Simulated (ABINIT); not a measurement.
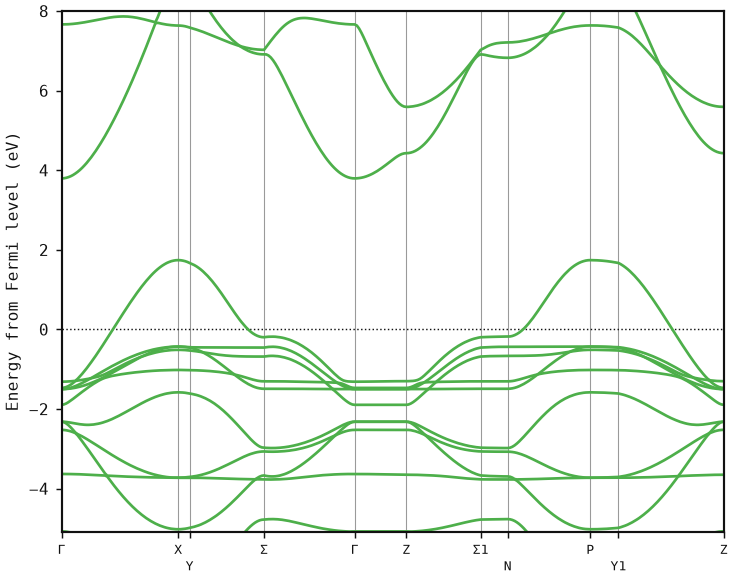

Band structure. Energies are counted from the Fermi level. The path runs straight from each named point to the next.

### What lattice type does the k path imply?

A body-centred tetragonal lattice: the path Γ–X–Y–Σ–Γ–Z–Σ1–N–P–Y1–Z runs through the special points of its Brillouin zone.

System: CuF2, space group I4/mmm (No. 139), 3 atoms in the primitive cell.

Space group I4/mmm (No. 139). a = 3.733 Å, b = 3.733 Å, c = 11.934 Å, α = 90.00°, β = 90.00°, γ = 90.00°
| atom | site | symmetry | x | y | z |
| --- | --- | --- | --- | --- | --- |
| Cu | 2a | 4/mmm | 0.0000 | 0.0000 | 0.0000 |
| F | 4c | mmm. | 0.5000 | 0.0000 | 0.0000 |

Computed with ABINIT 10.8.3 (patched build): LDA, JTH PAW LDA v2.0, no spin polarisation, no spin-orbit coupling, 10×10×10 k mesh, 707 eV cutoff, Fermi-Dirac smearing of 0.05 eV.

### Is there a gap at the Fermi level?

A metal: 1 band crosses the Fermi level along this path.

An odd number of electrons without spin polarisation forces a metal; a magnetic or distorted state may lie lower. The run has no spin polarisation, though such a crystal can be magnetic. Semilocal functionals often make such compounds metallic where correlation or magnetic order opens a gap, which also shifts bond lengths. The cell is at −3 GPa in this functional. The cell comes from a database of computed structures, and whether it is the stable form of this composition wasn't checked. In reduced coordinates of the cell that was run, X is (−0.5, 0.5, 0), Y is (−0.5, 0.5, −0.049), Σ is (−0.274, 0.274, −0.274), Z is (0.5, 0.5, −0.5), Σ1 is (0.274, 0.726, −0.726), N is (0, 0.5, −0.5), P is (−0.25, 0.75, −0.25) and Y1 is (0.049, 0.951, −0.5).

The LDA band structure behind this (3 atoms in its input) needed 32 min (wall time) on one thread of Arm Neoverse V1. The command was `abinit run.abi > log 2>&1`. The host was shared with other jobs.
